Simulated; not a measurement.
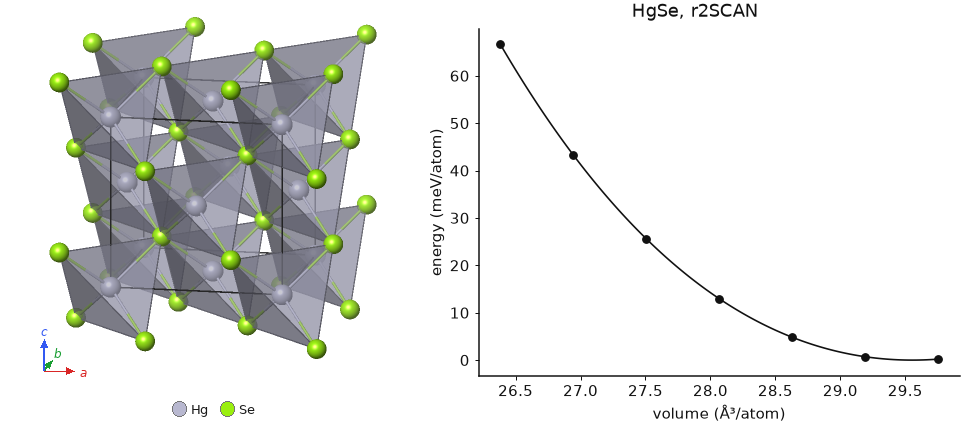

The plot gives the computed energy against volume for HgSe, space group F-43m (No. 216). The conventional cell is drawn beside the plot.

Starting cell:
```
Hg Se
1.0
     0.00000    3.03900    3.03900
     3.03900    0.00000    3.03900
     3.03900    3.03900    0.00000
Hg Se
1 1
Direct
  0.00000 0.00000 0.00000
  0.75000 0.75000 0.75000
```

Method: plane-wave DFT, no spin polarisation; energies at scaled volumes of the given cell, shape and fractions fixed, counted from the fit's minimum, third-order Birch-Murnaghan fit. Level: r2SCAN.

```
       setting        value
        k mesh        8×8×8
   occupations  Fermi–Dirac
smearing width      0.05 eV
    potentials   built-in PAW
   wave cutoff       500 eV
density cutoff      2000 eV
```

From this curve and the settings, what does the calculation give for the pressure at the same points?

The pressure falls from 7.53 GPa at volume 26.38 Å³/atom to −0.32 GPa at 29.75 Å³/atom, and changes sign near 29.56 Å³/atom.

```json
{"volume (Å³/atom)": "26.38", "pressure (GPa)": "7.53"}
{"volume (Å³/atom)": "26.94", "pressure (GPa)": "5.83"}
{"volume (Å³/atom)": "27.51", "pressure (GPa)": "4.30"}
{"volume (Å³/atom)": "28.07", "pressure (GPa)": "2.94"}
{"volume (Å³/atom)": "28.63", "pressure (GPa)": "1.73"}
{"volume (Å³/atom)": "29.19", "pressure (GPa)": "0.64"}
{"volume (Å³/atom)": "29.75", "pressure (GPa)": "-0.32"}
```

Limits of the calculation: spin-orbit coupling left out, heavy elements.

Time and hardware: the r2SCAN equation of state behind this (2 atoms in its input) took 20 s of wall time on 2 threads of Intel Xeon Platinum 8488C (Sapphire Rapids). The host was shared, so the time is rough. The program was a development build.
